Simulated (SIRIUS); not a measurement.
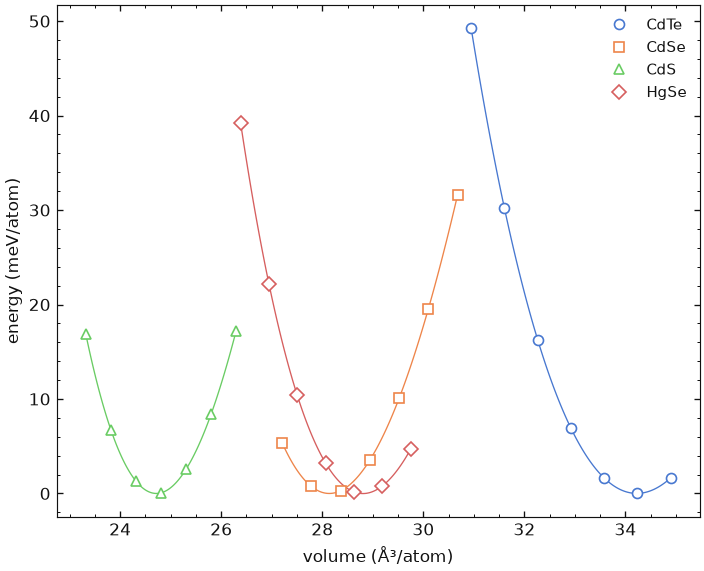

Caption: Energy against volume, with one curve for each compound, for CdS, CdSe, CdTe and HgSe (all in space group F-43m (No. 216)).

Settings that differ: CdTe: density cutoff 5550 eV, wave cutoff 1390 eV, k mesh 7×7×7; CdSe: density cutoff 5550 eV, wave cutoff 1390 eV, k mesh 8×8×8; CdS: density cutoff 5550 eV, wave cutoff 1390 eV, k mesh 8×8×8; HgSe: density cutoff 4710 eV, wave cutoff 1180 eV, k mesh 8×8×8.

The fitted equilibrium volumes, smallest first, are CdS 24.717, CdSe 28.139, HgSe 28.805, CdTe 34.225 Å³/atom. The fitted bulk moduli, smallest first, are CdTe 41.4, HgSe 51.8, CdSe 52.1, CdS 61.4 GPa.

Method: plane-wave DFT, no spin polarisation; energies at scaled volumes of the given cell, shape and fractions fixed, counted from the fit's minimum, third-order Birch-Murnaghan fit (SIRIUS 7.12.0). Level: PBEsol.

| setting | value |
| --- | --- |
| occupations | Fermi–Dirac |
| smearing width | 0.05 eV |
| potentials | dojo sr pbesol 0.4.1 standard |

Caveats: spin-orbit coupling left out, heavy elements (HgSe).

Timing: 4 timed runs behind this (PBEsol equation of state; inputs of 2 atoms) took 2.1 to 5.2 min of wall time each, on 4 threads of various Intel Xeon processors. The hosts were shared, so the times are rough.
